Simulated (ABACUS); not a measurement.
## CoH: 7 runs along one coordinate

System: CoH (2 atoms in the cell).
Method: Kohn-Sham DFT of a periodic cell, PBE, PseudoDojo NC SR 0.4.1 PBE standard, spin-polarised (ABACUS 3.10.1).

The 7 runs differ only in the geometry, by an even scaling of the cell at fixed fractional positions. The structure derives from a Materials Project entry.

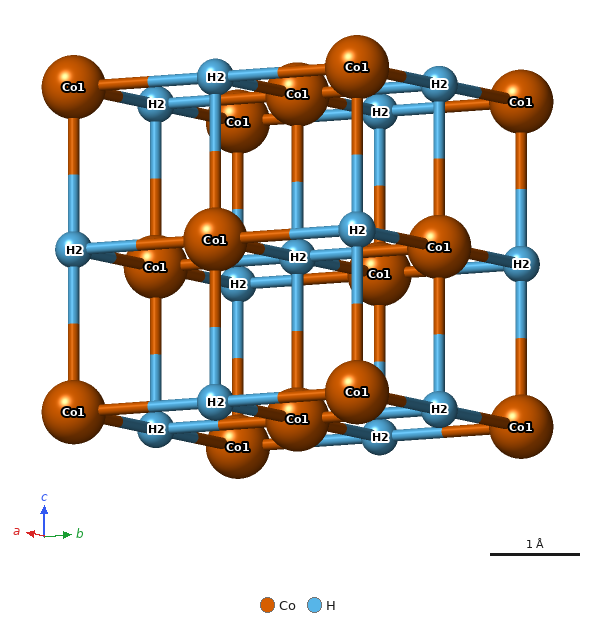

Figure 1. The structure of run 4 (ball-and-stick view of the cell 4 times as large as that of the calculation, set on its symmetry axes, seen at an oblique angle; atoms are numbered from 1 in the order of the input).

### Input of run 4
```
INPUT_PARAMETERS
suffix              CoH
calculation         scf
basis_type          pw
pseudo_dir          ./
symmetry            1
dft_functional      pbe
ecutwfc             97
pseudo_rcut         10
nspin               2
nbands              14
ks_solver           dav
smearing_method     fd
smearing_sigma      0.00367493
scf_thr             1e-08
scf_nmax            100
mixing_type         broyden
mixing_beta         0.4
cal_force           1
cal_stress          1
kpar                4
```

### File STRU of run 4
```
ATOMIC_SPECIES
Co 58.9332 Co.upf
H 1.0080 H.upf

LATTICE_CONSTANT
1.8897261246

LATTICE_VECTORS
0.0000000000 1.8429617100 1.8429617100
1.8429617100 0.0000000000 1.8429617100
1.8429617100 1.8429617100 0.0000000000

ATOMIC_POSITIONS
Direct

Co
0.0
1
0.0000000000 0.0000000000 0.0000000000 1 1 1 mag 2

H
0.0
1
0.5000000000 0.5000000000 0.5000000000 1 1 1 mag 0
```

### File KPT of run 4
```
K_POINTS
0
Gamma
12 12 12 0 0 0
```

Command:
```bash
OMP_NUM_THREADS=1 mpirun -np 4 abacus > log
```

Lattice vectors (Å) and fractional positions of run 4:
```
   0.000000    1.842962    1.842962
   1.842962    0.000000    1.842962
   1.842962    1.842962    0.000000
Co  0.000000  0.000000  0.000000
H   0.500000  0.500000  0.500000
```

Run 5 differs from it as follows:
```diff
-0.0000000000 1.8429617100 1.8429617100
-1.8429617100 0.0000000000 1.8429617100
-1.8429617100 1.8429617100 0.0000000000
+0.0000000000 1.8551671101 1.8551671101
+1.8551671101 0.0000000000 1.8551671101
+1.8551671101 1.8551671101 0.0000000000
```

### Results, with one run withheld

```tsv
run	volume per atom (Å³)	free energy per atom, from the lowest run given (meV)	pressure (GPa)
1	5.884	24.28	18.73
2	6.009	11.95	12.81
3	6.134	4.01	7.50
4	6.260	0.00	2.76
5	6.385	?	?
6	6.510	2.13	−5.27
7	6.635	7.56	−8.58
```

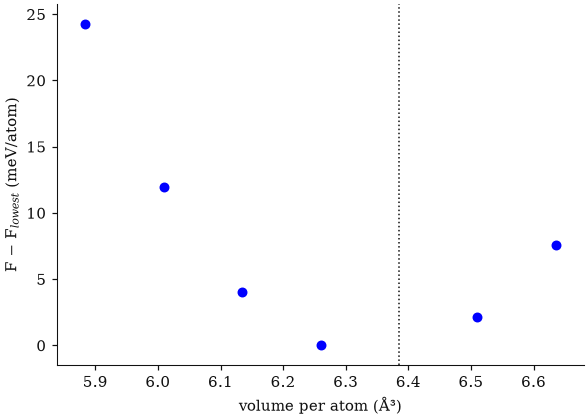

Figure 2. Free energy per atom of the runs given; the dotted line marks run 5.

Estimate the energy of run 5 from the others.

A cubic polynomial in V^(−2/3) (the Birch–Murnaghan form), fitted to the 6 runs given, misses them by at most 0.01 meV per atom. With x = V^(−2/3) − 0.29537 Å⁻², it reads F = 0.62381 + 767.5 x + 1.1173e+05 x² + 1.4392e+05 x³ (meV per atom). At run 5 it gives −0.50 meV per atom, and the run itself gives −0.50. The slope of the fit gives a pressure −dF/dV of −1.45 GPa there, and the run prints −1.47 GPa. The fit has its minimum at 6.340 Å³ per atom, where V d²F/dV² gives 211 GPa: the bulk modulus at this level, since symmetry fixes the shape and the positions.

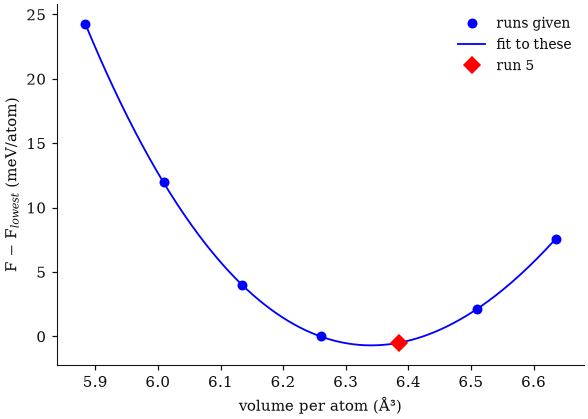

Figure 3. The fit and the withheld run.

### Some lines of the output (run 5)
```
[...]
                             Volume (A^3) = 12.7696
 E_Fermi        1.3142605777         17.8814325131
 E_Fermi        1.3030227078         17.7285334501
 E_Fermi        1.3066647616         17.7780861330
 E_Fermi        1.3081047208         17.7976777834
 E_Fermi        1.3077726600         17.7931598652
 E_Fermi        1.3082042189         17.7990315250
 E_Fermi        1.3082358300         17.7994616157
 E_KS(sigma->0) -307.2354681182      -4180.1529941055
 E_Fermi        1.3082392889         17.7995086766
 final etot is -4180.1578871 eV
 EFERMI = 17.799508677 eV
 TOTAL-PRESSURE: -14.704831 KBAR
 !FINAL_ETOT_IS -4180.1578870675166399 eV
```

Cost: 7 timed runs behind this (PBE equation of state; inputs of 2 atoms) took 8.9 to 12 s of wall time each (median 11 s), on 4 MPI ranks of Intel Xeon Platinum 8375C (Ice Lake). The hosts were shared, so the times are rough.
